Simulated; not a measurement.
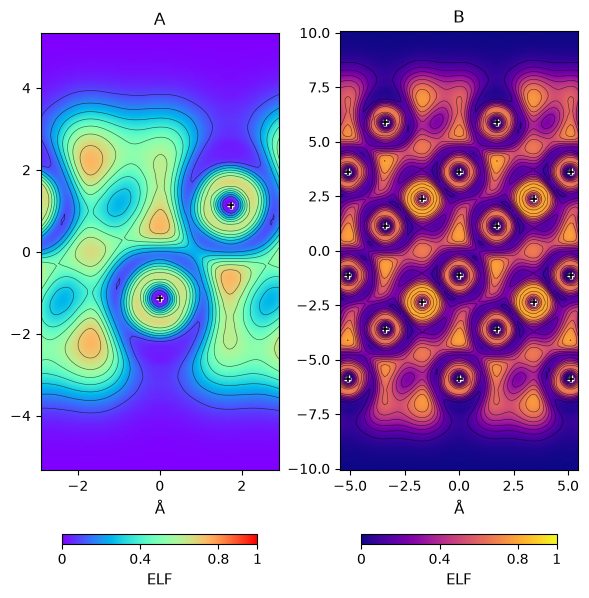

The ELF of 2 systems, each on a plane through atoms (crosses mark nuclei in the plane).

Level of theory: DFT PBE, scalar-relativistic, plane waves, PAW.

System 1: Ti₉O (slab), the (010) plane of the calculation cell, a cut from vacuum to vacuum. Not relaxed (largest force component 0.5 eV/Å); computed without spin polarisation.

```cif
data_structure
_symmetry_space_group_name_H-M 'P 1'
_symmetry_Int_Tables_number 1
_cell_length_a 5.1149
_cell_length_b 5.1149
_cell_length_c 26.7755
_cell_angle_alpha 90.000
_cell_angle_beta 90.000
_cell_angle_gamma 120.000
_cell_volume 606.65
loop_
_atom_site_label
_atom_site_type_symbol
_atom_site_fract_x
_atom_site_fract_y
_atom_site_fract_z
_atom_site_occupancy
Ti1 Ti 0.00000 0.33114 0.28011 1
Ti2 Ti 0.66886 0.66886 0.28011 1
Ti3 Ti 0.33114 0.00000 0.28011 1
Ti4 Ti 0.33114 0.33114 0.36515 1
Ti5 Ti 0.00000 0.66886 0.36515 1
Ti6 Ti 0.66886 0.00000 0.36515 1
O1 O 0.00000 0.00000 0.41131 1
Ti7 Ti 0.00000 0.33114 0.45748 1
Ti8 Ti 0.66886 0.66886 0.45748 1
Ti9 Ti 0.33114 0.00000 0.45748 1
Ti10 Ti 0.33114 0.33114 0.54252 1
Ti11 Ti 0.00000 0.66886 0.54252 1
Ti12 Ti 0.66886 0.00000 0.54252 1
O2 O 0.00000 0.00000 0.58869 1
Ti13 Ti 0.00000 0.33114 0.63485 1
Ti14 Ti 0.66886 0.66886 0.63485 1
Ti15 Ti 0.33114 0.00000 0.63485 1
Ti16 Ti 0.33114 0.33114 0.71989 1
Ti17 Ti 0.00000 0.66886 0.71989 1
Ti18 Ti 0.66886 0.00000 0.71989 1
```

System 2: Ti (slab), the (100) plane of the calculation cell, a cut from vacuum to vacuum. Changed on purpose from its base cell (repeats removed: 2); not relaxed (largest force 0.9 eV/Å); computed without spin polarisation.

```yaml
crystal:
  lattice:
    - [5.11489, 0.00000, 0.00000]
    - [-2.55745, 4.42963, 0.00000]
    - [0.00000, 0.00000, 17.27710]
  atoms:
    - { symbol: Ti, position: [0.00000, 0.33114, 0.43410] }
    - { symbol: Ti, position: [0.66886, 0.66886, 0.43410] }
    - { symbol: Ti, position: [0.33114, 0.00000, 0.43410] }
    - { symbol: Ti, position: [0.33114, 0.33114, 0.56590] }
    - { symbol: Ti, position: [0.00000, 0.66886, 0.56590] }
    - { symbol: Ti, position: [0.66886, 0.00000, 0.56590] }
```

Match each panel to its system.

Answer. Panel A is system 2, Ti: the plane holds Ti. Ti–Ti (2.86 Å): the ELF is about 0.25 at the midpoint; no shared electron pair shows on this line. Panel B is system 1, Ti₉O: the plane holds Ti and O. Ti–O (2.10 Å): the ELF peaks at about 0.80 in the valence shell of O, 0.6 Å from its nucleus, and is about 0.10 at the midpoint; no localised pair shows between them.

Time and hardware: of two timed runs behind this (PBE single point; inputs of 6 to 20 atoms), the shorter needed 6.2 s of wall time and the longer 40 s, on 2 threads of Intel Xeon 6975P-C (Granite Rapids). Launch command: `dft run input.yaml --threads 2 --pin off --max-ram 5120MiB --backend cpu --events-out ev --progress --plain --runs-dir out`. The hosts were shared with other jobs. The program was a development build.
